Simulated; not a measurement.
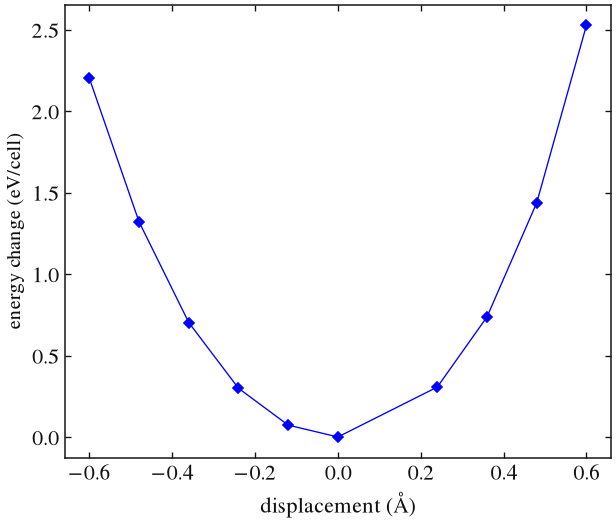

The picture above shows the energy change against displacement for Co₃Si, space group P6_3/mmc (No. 194).

The given structure:
```xyz
8
Lattice="4.8891 0.0000 0.0000 -2.4446 4.2341 0.0000 0.0000 0.0000 3.9041" Properties=species:S:1:pos:R:3 pbc="T T T"
Co    0.0000    1.4093    2.9281
Co    1.2241    3.5295    2.9281
Co   -1.2241    3.5295    2.9281
Co    2.4446    2.8248    0.9760
Co    1.2205    0.7046    0.9760
Co    3.6687    0.7046    0.9760
Si    2.4446    1.4114    2.9281
Si    0.0000    2.8227    0.9760
```

Computed with an electronic-structure code: one atom of a crystal moved along a line, all else fixed, by plane-wave density functional theory with PAW datasets, free energies less that of the undisturbed cell, pressure positive in compression; scalar-relativistic. Level: PBEsol, no spin polarisation.

- wave cutoff: 420 eV
- k mesh: 12×12×10
- occupations: Gaussian
- smearing width: 0.15 eV
- k shift: (0, 0, 0) (mesh steps)
- start: relaxed
- moved atom: 7
- direction: (0, 0.5865, −0.81) (Cartesian unit vector)

From this curve and the settings, what does the calculation give for the force along the direction (sum over moved atoms) and pressure at the same points?

The force along the direction (sum over moved atoms) falls from 8.6 eV/Å at displacement −0.60 Å to −11.2 eV/Å at 0.60 Å, and changes sign near 0.00 Å. The pressure goes from 13.3 GPa at displacement −0.60 Å to 14.3 GPa at 0.60 Å, not monotonically, with a low of 0.1 GPa at 0.00 Å.

| displacement (Å) | force along the direction (sum over moved atoms) (eV/Å) | pressure (GPa) |
| --- | --- | --- |
| −0.60 | 8.6 | 13.3 |
| −0.48 | 6.2 | 8.4 |
| −0.36 | 4.2 | 4.7 |
| −0.24 | 2.6 | 2.1 |
| −0.12 | 1.2 | 0.6 |
| 0.00 | 0.0 | 0.1 |
| 0.24 | −2.7 | 2.1 |
| 0.36 | −4.6 | 4.8 |
| 0.48 | −7.2 | 8.8 |
| 0.60 | −11.2 | 14.3 |

Keep in mind: no spin polarisation, a magnetic state may lie lower.

Cost: 10 of the runs behind this (PBEsol single point; inputs of 8 atoms) took 5.5 to 36 s of wall time each (median 31 s), on 2 threads of AMD EPYC 9R45 (Zen 5). Launch command: `dft run input.yaml --threads 2 --pin off --max-ram 5120MiB --backend cpu --events-out ev --progress --plain --runs-dir out`. The hosts were shared, and the program was a development build.
